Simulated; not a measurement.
# AlAs: the cost of one run

Computed with an electronic-structure code (DFT PBE, scalar-relativistic, plane waves, PAW, unless a step's input says otherwise).

### Step 1. The system as given

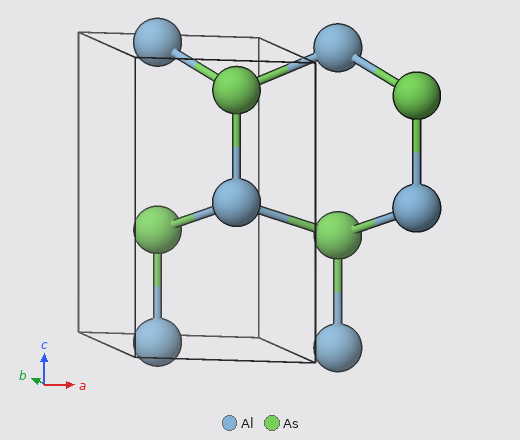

Start, viewed slightly off an axis; aluminium light blue, arsenic green. 2×1×1 cells are drawn. Atoms on the faces are drawn again on the opposite ones.

As a file:

```cif
data_structure
_symmetry_space_group_name_H-M 'P 1'
_symmetry_Int_Tables_number 1
_cell_length_a 4.0024
_cell_length_b 4.0024
_cell_length_c 6.5778
_cell_angle_alpha 90.000
_cell_angle_beta 90.000
_cell_angle_gamma 120.000
_cell_volume 91.25
loop_
_atom_site_label
_atom_site_type_symbol
_atom_site_fract_x
_atom_site_fract_y
_atom_site_fract_z
_atom_site_occupancy
Al1 Al 0.33333 0.66667 0.00068 1
Al2 Al 0.66667 0.33333 0.50068 1
As1 As 0.33333 0.66667 0.37532 1
As2 As 0.66667 0.33333 0.87532 1
```

The structure comes from the Materials Project (structure only).

### Step 2. A change within the space group

The change: strain xx, yy, zz, yz, xz, xy = -5.5, -5.5, +3.5, +0.0, +0.0, +0.0 %; atoms moved by 0.25 Å root mean square, at most 0.25 Å.

input.yaml

```yaml
crystal:
  lattice:
    - [3.7836231931, 0.0, 0.0]
    - [-1.8918115966, 3.2767138036, 0.0]
    - [0.0, 0.0, 6.8102646287]
  atoms:
    - { symbol: Al, position: [0.33333333, 0.66666667, -0.0373235995] }
    - { symbol: Al, position: [0.66666667, 0.33333333, 0.4626764005] }
    - { symbol: As, position: [0.33333333, 0.66666667, 0.4133235995] }
    - { symbol: As, position: [0.66666667, 0.33333333, 0.9133235995] }
basis:
  ecutwfc: 420
kpoints:
  mp_grid: { grid: [9, 9, 4] }
hamiltonian:
  xc: pbe
scf:
  occupations: { method: gaussian, width: 0.02 }
output:
  forces: true
  stress: true
  eigenvalues: true
  populations: true
```

What time and memory should one allow on 1 thread of an Arm CPU, shared host?

About 13 s, with a peak of 0.37 GiB.
